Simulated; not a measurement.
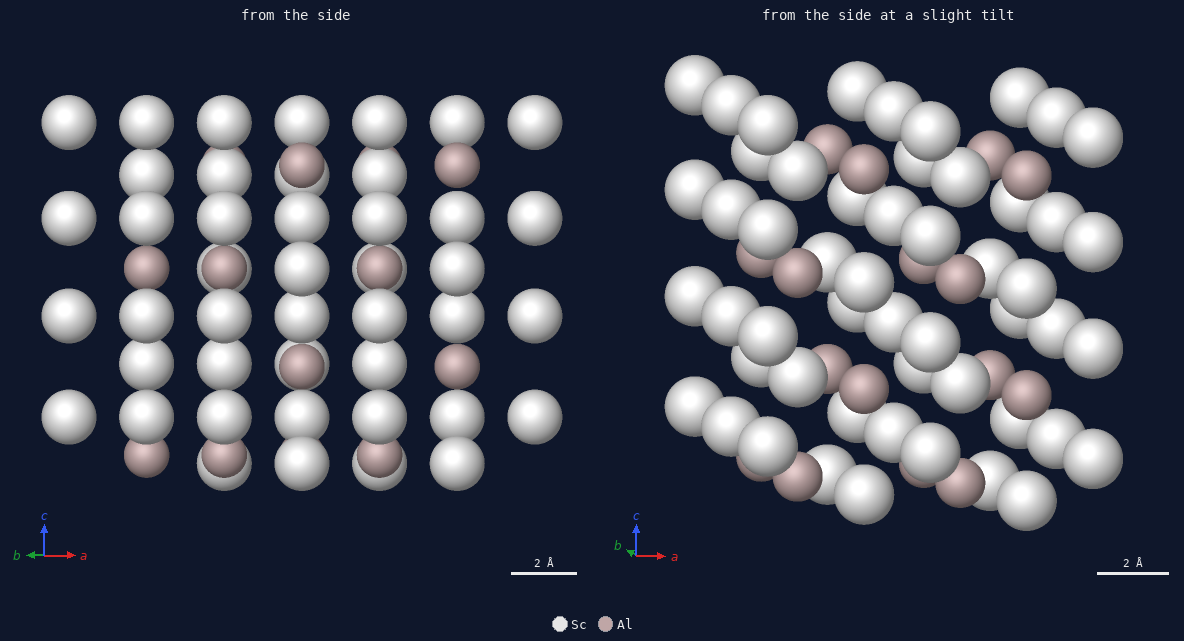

A spheres-only picture of a periodic slab, seen from the side and from the side at a slight tilt. The surface normal points up in side views; the vacuum is left out. 2×2 cells are drawn in the plane, with atoms at the edges repeated.

The cell holds 8 Sc, 4 Al. The slab was cut from bulk Sc2Al (P6_3/mmc).

Q: Name the terminations.

A: The top face ends in Sc, the bottom face in Al and Sc. The faces differ, so the slab can carry a dipole.

Q: How far does the slab extend along the normal?

A: About 11 Å from the lowest to the highest atom.

Q: State the number of planes and their content from above.

A: Eight planes: Sc / ScAl / Sc / ScAl / Sc / ScAl / Sc / ScAl.

Q: Which (hkl) is this?

A: (0 0 1).

The numbers come from DFT PBEsol, scalar-relativistic, plane waves, PAW, using 420 eV cutoff, 9×9×1 k-mesh, Gaussian smearing of 0.1 eV, no spin polarisation.

Q: How much energy takes an electron from the Fermi level to the vacuum on each side?

A: 2.75 eV at the top and 3.65 eV at the bottom.

The model was built from a structure based on an entry of the Materials Project, from which, or from its relaxed cell, a slab was cut. The atoms were relaxed in a fixed cell with DFT PBEsol, scalar-relativistic, plane waves, PAW.

Run time: the PBEsol relaxation behind this (12 atoms in its input) took 6.3 min of wall time on one thread of Intel Xeon at 2.5 GHz (Skylake/Cascade Lake), with a peak memory of 0.79 GiB. Launch command: `dft run input.yaml --threads 1 --pin off --max-ram 2560MiB --backend cpu --events-out ev --progress --plain --runs-dir out`. The host was shared with other jobs. The program was a development build.
